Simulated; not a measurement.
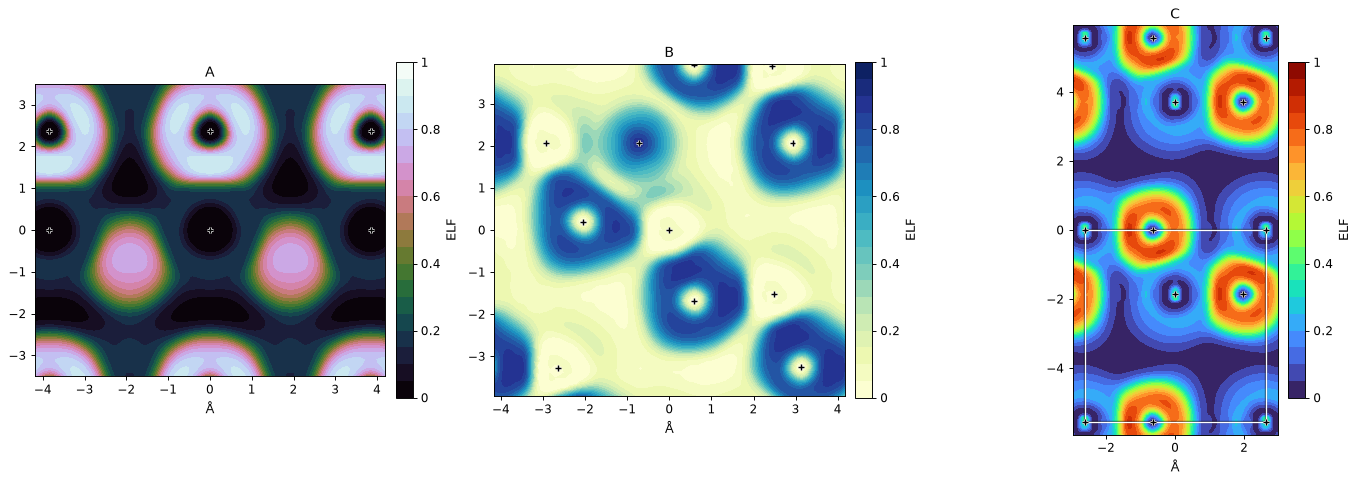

The electron localisation function of 3 systems, each on a plane through atoms (crosses mark nuclei in the plane).

Computed with DFT PBE, scalar-relativistic, plane waves, PAW.

System 1: Al$_{16}$AgN$_{16}$ (cell charge +1, with a compensating background) (cell with a defect), the (100) plane of the calculation cell. 

```
CELL_PARAMETERS angstrom
-4.40317 -4.40317 4.40317
4.40317 -4.40317 -4.40317
4.40317 4.40317 4.40317
ATOMIC_POSITIONS crystal
Al 0.25557 0.00087 0.75180
Al 0.00021 0.00085 0.96326
Al 0.49903 0.75504 0.74944
Al 0.24602 0.74550 0.99525
Al 0.00021 0.71355 0.25062
Al 0.71285 0.00084 0.25062
Al 0.50139 0.00087 0.50598
Al 0.00021 0.25623 0.75180
Al 0.75439 0.49969 0.74944
Al 0.49903 0.49969 0.00480
Al 0.25557 0.50204 0.25062
Al 0.00021 0.50204 0.50598
Al 0.74484 0.74550 0.49643
Al 0.74485 0.24669 0.99526
Al 0.50139 0.25623 0.25062
Al 0.28756 0.28820 0.53797
N 0.25021 0.75087 0.75062
N 0.00021 0.74138 0.99113
N 0.52087 0.52152 0.77128
N 0.25021 0.50087 0.00062
N 0.00021 0.48023 0.25062
N 0.74072 0.74139 0.25062
N 0.50021 0.75087 0.50062
N 0.00021 0.00086 0.72996
N 0.75021 0.25087 0.75062
N 0.50021 0.25087 0.00062
N 0.25971 0.26036 0.25063
N 0.00021 0.26036 0.51011
N 0.75021 0.50087 0.50062
N 0.74071 0.00086 0.99113
N 0.47955 0.00086 0.25062
N 0.25970 0.00088 0.51011
Ag 0.00020 0.00090 0.25061
```

System 2: GaN, the (110) plane of the conventional cell. Space group P6₃mc; a structure from a database of computed crystals, not necessarily the ambient phase.

```xyz
4
Lattice="3.2184 0.0000 0.0000 -1.6092 2.7872 0.0000 0.0000 0.0000 5.2432" Properties=species:S:1:pos:R:3 pbc="T T T"
Ga    1.6092    0.9291    2.6170
Ga    0.0000    1.8581    5.2386
N     1.6092    0.9291    4.5923
N     0.0000    1.8581    1.9707
```

System 3: ZnS, the (010) plane of the conventional cell. Space group P6₃mc; a structure from a database of computed crystals, not necessarily the ambient phase.

> Match each panel to its system.

Panel A is system 3, ZnS: the plane holds Zn and S. Zn–S (2.36 Å): the ELF peaks at about 0.90 in the valence shell of S, 0.9 Å from its nucleus, and is about 0.55 at the midpoint. Panel B is system 1, Al$_{16}$AgN$_{16}$: the plane holds Al, N and Ag. Al–N (1.78 Å): the ELF peaks at about 0.85 in the valence shell of N, 0.9 Å from its nucleus, and is about 0.85 at the midpoint. Panel C is system 2, GaN: the plane holds Ga and N. Ga–N (1.97 Å): the ELF peaks at about 0.85 in the valence shell of N, 0.7 Å from its nucleus, and is about 0.45 at the midpoint.

Wall times: PBE relaxation (33 atoms), 23 s on 4 threads; PBE cell relaxation (2 runs, 4 atoms), 35 to 63 s each on one thread. They ran on various Arm Neoverse and Intel Xeon processors. Launch command of the longest: `dft run input.yaml --threads 1 --pin off --max-ram 2560MiB --backend cpu --events-out ev --progress --plain --runs-dir out`. This isn't a like-for-like benchmark. The hosts were shared, and the program was a development build.
